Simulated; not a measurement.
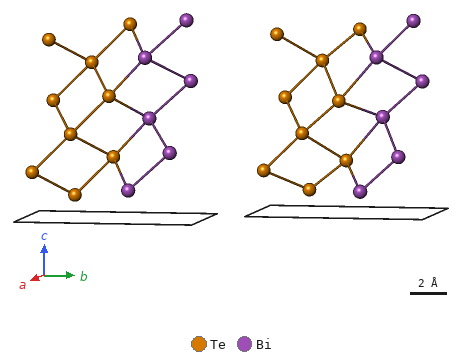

Two geometries of a slab of composition Bi₂Te₃ (cut from the R-3m phase), drawn at one scale. One is the start of a relaxation, the other its converged end. A ball-and-stick model of the cell of the calculation, outlined in the plane, without the vacuum, seen slightly off an axis.

Computed with DFT PBEsol, scalar-relativistic, plane waves, PAW. Set-up: plane-wave cutoff 420 eV; k-point mesh 8 × 4 × 1; occupations gaussian; smearing width 0.1 eV; no spin polarisation; dipole correction; atoms relaxed in a fixed cell; force threshold 0.02 eV/Å; at most 60 steps.

Which geometry has the lower energy?

Answer. The right one is the relaxed one. The slab is the (1 0 1) face of Bi2Te3. The atom that moves furthest relative to the structure's centre is a Te atom (0.37 Å at 34° to the normal (+c side)). Largest moves by element: Te 0.37 Å, Bi 0.27 Å. The lattice vectors keep their values. Some distances before and after: Bi–Te 3.115 → 3.546 Å, Te–Te 3.202 → 2.791 Å, Te–Te 3.202 → 2.902 Å, Bi–Te 3.115 → 3.401 Å. Bond angles that change, for instance: Bi–Te–Te 177.9° → 167.4°, Te–Te–Bi 91.8° → 101.6°, Te–Bi–Bi 93.6° → 83.9°. Over 5 geometry steps the energy falls by 1.122 eV per cell of the calculation. The largest force component goes from 1.2 to 0.016 eV/Å. The run took 7.4 min on 8 threads of Arm Neoverse V1, on a shared host, peak memory 6.1 GiB.
